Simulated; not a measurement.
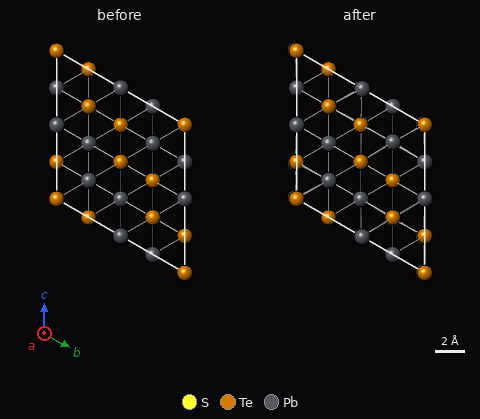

The structure of a defect cell of composition Te15Pb16S before (left) and after (right) a relaxation, at one scale.

Style: ball-and-stick. Shown: the cell of the calculation, along the a axis.

Computed with an electronic-structure code, DFT PBEsol, scalar-relativistic, plane waves, PAW. (plane-wave cutoff 420 eV; k-point mesh 2 × 2 × 2; occupations gaussian; smearing width 0.02 eV; mesh shifted by (0.5, 0.5, 0.5); no spin polarisation; atoms relaxed in a fixed cell; force threshold 0.03 eV/Å; at most 40 steps)

> What changed between the two?

The largest moves, 0.14 Å, are those of Pb atoms. Te and S stay in place. The cell stays as it was. Near-neighbour distances that change, for instance: Pb–Te 3.223 → 3.363 Å, Pb–S 3.223 → 3.083 Å. Bond angles that change, for instance: Pb–Te–Pb 90.0° → 85.1°, Te–Pb–Te 180.0° → 175.1°, Pb–Te–Pb 90.0° → 92.5°. Over 2 geometry steps the energy falls by 0.203 eV per cell of the calculation. Largest force component: 0.48 eV/Å at the start, 0.0014 eV/Å at the end.

The PBEsol relaxation behind this (32 atoms in its input) took 24 s (wall time) on 8 threads of Arm Neoverse V2, with a peak memory of 2.6 GiB. The host was shared with other jobs. The program was a development build.
